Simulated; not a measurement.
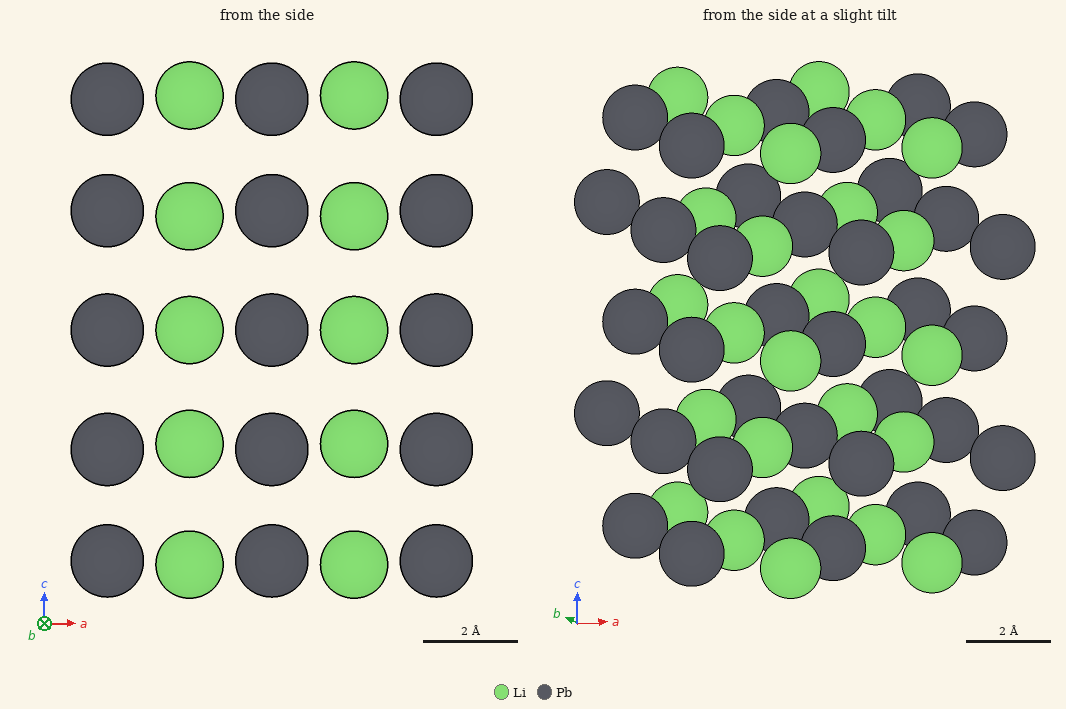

A spheres-only picture of a periodic slab, seen from the side and from the side at a slight tilt. The surface normal points up in side views; the vacuum is left out. 2×2 cells are drawn in the plane, with atoms at the edges repeated.

The cell holds 5 Li, 5 Pb. The slab was cut from bulk LiPb (Pm-3m).

Question: How is each face terminated?

Answer: The top face ends in Li and Pb, the bottom face in Li and Pb. The two faces are alike.

Question: Estimate the thickness.

Answer: About 10 Å from the lowest to the highest atom.

Question: What is the stacking of atomic planes, top to bottom?

Answer: Five planes: LiPb / LiPb / LiPb / LiPb / LiPb.

Question: Along which plane was the crystal cut?

Answer: (1 1 0).

The numbers come from DFT PBEsol, scalar-relativistic, plane waves, PAW, using a kinetic-energy cutoff of 420 eV, k-point mesh 10×7×1, Gaussian smearing of 0.1 eV, no spin polarisation.

Question: Estimate the work function for the two faces.

Answer: 3.75 eV on both faces.

Source of the structure: a structure based on an entry of the Crystallography Open Database, from which, or from its relaxed cell, a slab was cut. The atoms were relaxed in a fixed cell with DFT PBEsol, scalar-relativistic, plane waves, PAW.

Run time: the PBEsol relaxation behind this (10 atoms in its input) took 2.8 min (wall time) on 2 threads of Arm Neoverse V1, with a peak memory of 0.84 GiB. The command was `dft run input.yaml --threads 2 --pin off --max-ram 5632MiB --backend cpu --events-out ev --progress --plain --runs-dir out`. The host was shared with other jobs. The program was a development build.
